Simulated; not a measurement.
CaS

Input file:

```
crystal:
  lattice:
    - [0.0, 2.67571788, 2.76100788]
    - [2.76100788, 0.0, 2.76100788]
    - [2.76100788, 2.67571788, 0.0]
  atoms:
    - { symbol: Ca, position: [-0.0105522336, 0.0105522336, -0.0105522336] }
    - { symbol: S, position: [0.5105522336, 0.4894477664, 0.5105522336] }
basis:
  ecutwfc: 420
kpoints:
  mp_grid: { grid: [8, 8, 8] }
hamiltonian:
  xc: pbesol
scf:
  occupations: { method: gaussian, width: 0.02 }
output:
  forces: true
  stress: true
  eigenvalues: true
  write_density: true
  write_potential: true
  elf: true
  volumetric_format: npy
```

Command:

```sh
dft run input.yaml --threads 1 --pin off --max-ram 1331MiB --backend cpu --events-out ev --progress --plain --runs-dir out
```

Below, planes, directions and counts refer to the conventional cell (a = 3.90 Å, b = 3.90 Å, c = 5.35 Å, α = 90.00°, β = 90.00°, γ = 90.00°).

Space group I4mm; changed on purpose from its base cell (strained and moved within a subgroup); not relaxed (largest force 0.8 eV/Å); computed pressure about 7 GPa in this cell.

Theory: DFT PBEsol, scalar-relativistic, plane waves, PAW.

Core electrons are frozen (PAW), and the valence fields are smoothed inside the atomic spheres.

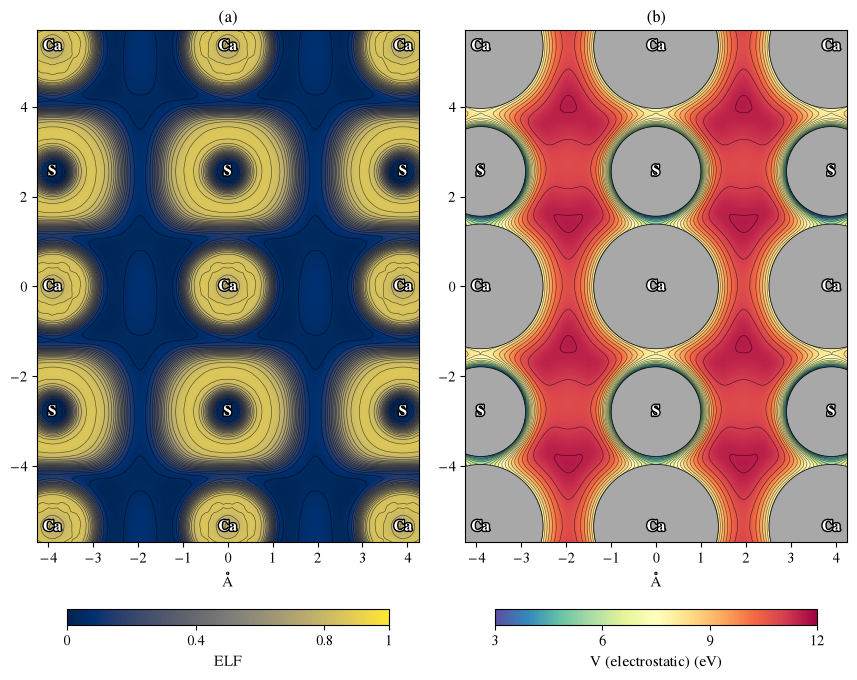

Figure 1. (a) ELF; (b) electrostatic potential (local pseudopotential plus Hartree) felt by an electron on the (100) plane of the conventional cell. Grey discs cover the atomic cores in the potential map.

Read the bonding off the picture.

Answer. The plane passes through Ca and S nuclei. Ca–S (2.56 Å): the ELF peaks at about 0.85 in the valence shell of S, 0.8 Å from its nucleus, and is about 0.30 at the midpoint; a closed-shell, largely ionic contact. Ca–S (2.79 Å): the ELF peaks at about 0.85 in the valence shell of S, 0.9 Å from its nucleus, and is about 0.25 at the midpoint; an ionic contact with no shared pair. The features right at Ca lie inside the PAW spheres, where the map follows smoothed inner orbitals and isn't to be read closely. Outside the cores the potential energy rises away from the atoms and is highest about 2.3 Å from the nearest atoms; its zero is arbitrary.

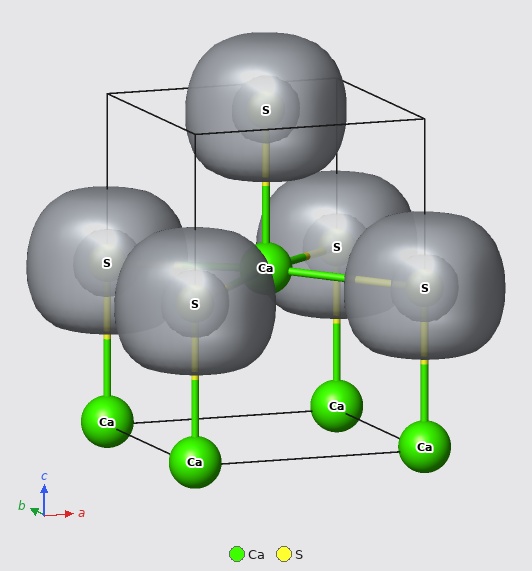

Figure 2. Isosurface of the ELF at 0.7 (grey), seen slightly off an axis. Only the valence region is drawn (cores and ρ < 0.01 e/Å³ removed). Sticks mark near contacts.

Identify the bonds, lone pairs and shells in this picture.

Answer. The surface consists of two regions wrapped around S (the valence shell of each), counted in one cell of 4 atoms. Any copies at cell faces, edges or corners count once.


 Ca–S (2.76 Å): the ELF peaks at about 0.85 in the valence shell of S, 0.9 Å from its nucleus, and is about 0.25 at the midpoint; a closed-shell, largely ionic contact.

Does the calculation make it a metal, or give it a gap?

Answer. It is gapped, with a Kohn–Sham gap of 1.9 eV at the computed k-points (the band edges may lie off the mesh, which would make the gap smaller).

Timing: the PBEsol single point behind this (2 atoms in its input) took 2.2 s on one thread (processor not recorded). The program was a development build.
